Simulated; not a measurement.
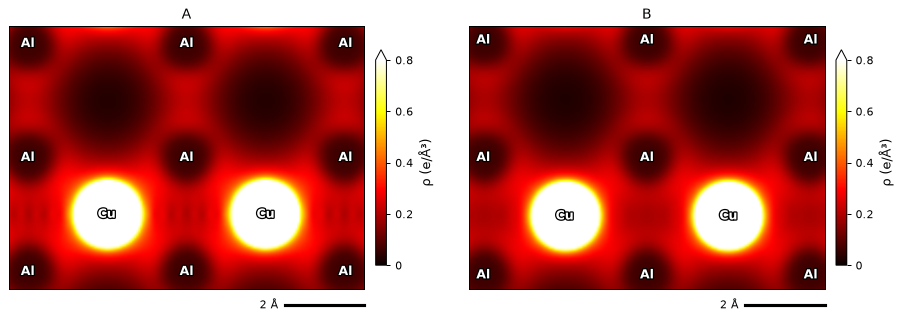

Al$_{2}$Cu. The valence pseudo-density of two cells that differ in size, on the (110) plane of each (indices in the axes of the calculation cell), at one length scale and on one colour scale: B has 16.6 Å³ an atom and A 15.2.

Space group I4/mmm; a cell that goes back to a database of computed crystals (as listed there, or changed since), not necessarily the ambient phase; computed without spin polarisation.

All numbers below come from DFT PBEsol, scalar-relativistic, plane waves, PAW.

The larger cell:

```cif
data_structure
_symmetry_space_group_name_H-M 'P 1'
_symmetry_Int_Tables_number 1
_cell_length_a 4.1103
_cell_length_b 4.1103
_cell_length_c 4.1103
_cell_angle_alpha 119.024
_cell_angle_beta 119.024
_cell_angle_gamma 91.698
_cell_volume 49.80
loop_
_atom_site_label
_atom_site_type_symbol
_atom_site_fract_x
_atom_site_fract_y
_atom_site_fract_z
_atom_site_occupancy
Al1 Al 0.75000 0.25000 0.50000 1
Al2 Al 0.25000 0.75000 0.50000 1
Cu1 Cu 0.50000 0.50000 0.00000 1
```

The smaller cell: a = 3.989 Å, b = 3.989 Å, c = 3.989 Å, α = 118.99°, β = 118.99°, γ = 91.75°.

> What does the compression do to the bonding and the properties?

From the larger cell to the smaller, one Al–Al contact goes from 2.95 to 2.86 Å, and the density at its midpoint from 0.19 to 0.21 e/Å³; Al–Cu goes from 2.53 to 2.46 Å, and the density at its midpoint from 0.3 to 0.34 e/Å³; the pressure goes from −5 to 3.5 GPa.

Timing: two timed runs behind this (PBEsol single point; inputs of 3 atoms) took 7.5 s of wall time each, on 2 threads of Arm Neoverse V2. Launch command: `dft run input.yaml --threads 2 --pin off --max-ram 5120MiB --backend cpu --events-out ev --progress --plain --runs-dir out`. The hosts were shared with other jobs. The program was a development build.
